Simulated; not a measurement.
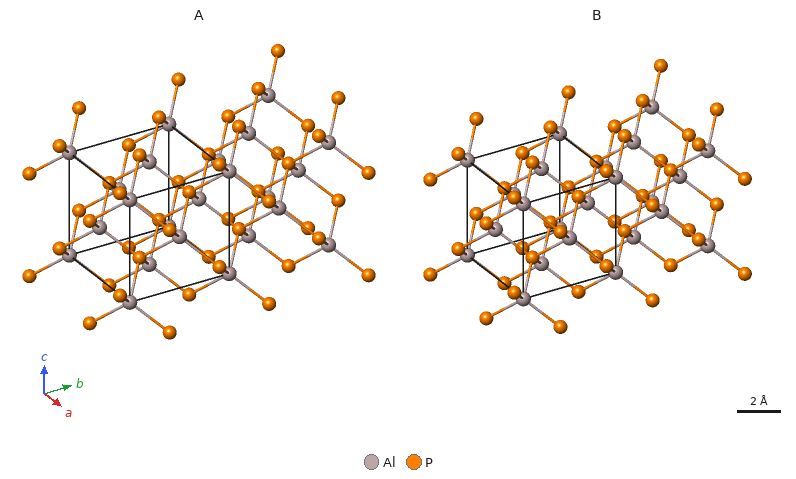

Two geometries of crystalline AlP (a generated structure, set up in F-43m) (coarse preliminary run), drawn at one scale. One is the start of a relaxation, the other its converged end. The picture is a ball-and-stick view of the conventional cell (4 times the calculation's cell), repeated 1 × 2 × 1 with one cell outlined, seen from a free direction. Lengths and directions refer to the drawn axes.

Method: DFT PBE, scalar-relativistic, plane waves, PAW. (plane-wave cutoff 420 eV; k-point mesh 6 × 6 × 6; occupations gaussian; smearing width 0.1 eV; no spin polarisation; cell and atoms relaxed; force threshold 0.05 eV/Å; at most 60 steps)

Q: Which one is relaxed?

A: Structure A is the relaxed one. Case: B → Al on all its sites, cell and atoms relaxed. No atom moves by more than 0.005 Å relative to the cell. Cell: a = b = c 5.099 → 5.498 Å (+7.8 %). Volume +25.4 %. Near-neighbour distances that change, for instance: Al–P 2.208 → 2.381 Å. The space group stays F-43m (No. 216). After 3 accepted moves (4 points after the start) the energy has fallen by 0.683 eV per cell of the calculation. All forces vanish by symmetry, so only the cell relaxes. Pressure: 30.72 GPa at the start and 0.48 GPa at the end. The SCF was repeated once at an unchanged geometry on a basis and grid sized afresh for the cell, which shifted the energy by 8.0 meV per cell of the calculation at most. The run took roughly 4 core-seconds on a shared host.
